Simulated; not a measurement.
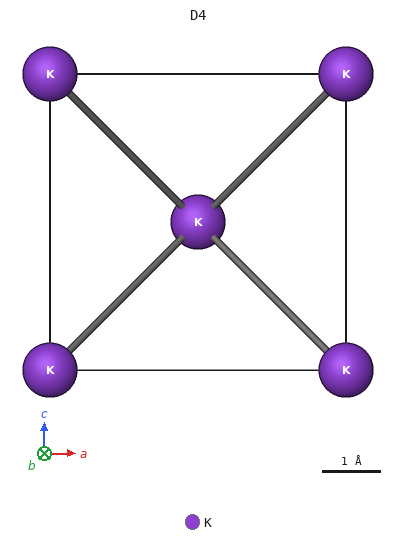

Solid K (set up in Im-3m), relaxed (cell and atoms) with several dispersion corrections. The picture shows the result with D4. Style: ball-and-stick. Shown: the conventional cell (2 times the calculation's cell), along the b axis. Lengths and directions refer to the drawn axes.

Computed with an electronic-structure code: PBEsol, built-in PAW. (plane-wave cutoff 420 eV; k-point mesh 7 × 7 × 7; occupations fermi-dirac; smearing width 0.05 eV; no spin polarisation; cell and atoms relaxed; force threshold 0.01 eV/Å)

| dispersion correction | volume (Å³/atom) | a (Å) |
| --- | --- | --- |
| D4 | 69.993 | 5.192 |
| none | ? | ? |
| D3(BJ)-ATM | 65.583 | 5.081 |
| D3(BJ) | 65.283 | 5.073 |

Fill in the missing row.

Answer. With none the volume is the largest of the series, above D4 (69.993). The calculation gives 70.957 Å³/atom (a = 5.216 Å). In order of volume: D3(BJ) < D3(BJ)-ATM < D4 < none; the spread is 8.7 %.

Whether another phase lies lower wasn't checked.

Time and hardware: 4 timed runs behind this took 2 to 5.1 s of wall time each, on 2 threads of Intel Xeon Platinum 8488C (Sapphire Rapids). For example: PBEsol+D3(BJ) cell relaxation, 2.1 s; PBEsol+D4 cell relaxation, 5.1 s. Each time covers all that its run computed. The hosts were shared, and the program was a development build.
